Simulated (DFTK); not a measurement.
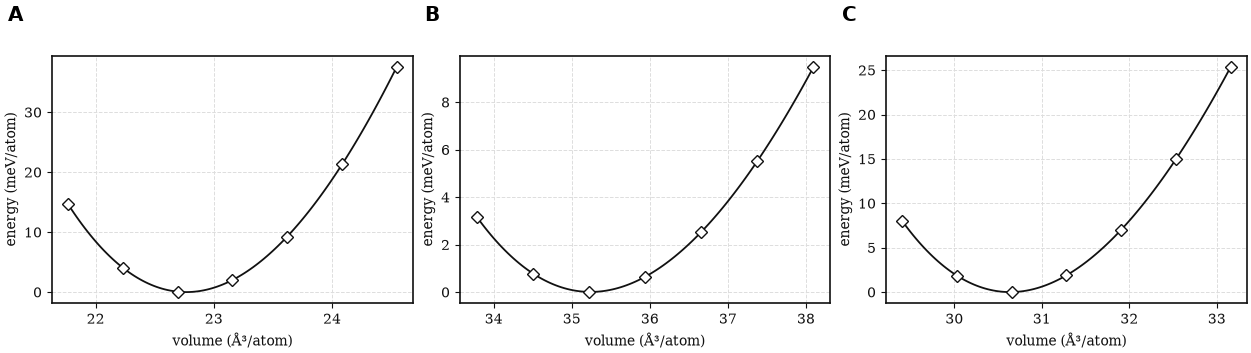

Each panel shows the energy against volume for one of these solids: HfS₂, P-3m1 (No. 164); KBr, Fm-3m (No. 225); SnTe, Fm-3m (No. 225).

Method: plane-wave DFT, no spin polarisation; energies at scaled volumes of the given cell, shape and fractions fixed, counted from the fit's minimum, third-order Birch-Murnaghan fit (DFTK 0.8.2). Level: PBEsol.

Match the panels to the solids.

Answer. A is HfS₂ (energy from 0.07 meV/atom to 37.51 meV/atom, V0 22.77 Å³/atom, B0 98.8 GPa); B is KBr (energy from 0.00 meV/atom to 9.48 meV/atom, V0 35.24 Å³/atom, B0 15.4 GPa); C is SnTe (energy from 0.00 meV/atom to 25.34 meV/atom, V0 30.64 Å³/atom, B0 47 GPa).

For HfS₂, limits of the calculation: the fit and the printed pressures may not fully agree, or the minimum may lie near the end of the range; the atomic fractions, and in a volume scan the shape, are frozen while scaling, which makes layered, chain and framework solids too stiff.

For SnTe, limits of the calculation: coarse k mesh.

Cost: 3 timed runs behind this (PBEsol equation of state; inputs of 2 to 3 atoms) needed 5 to 9.5 min of wall time each, on one thread of various Intel Xeon processors. Launch command: `julia --threads=1 run.jl`. The hosts were shared with other jobs.
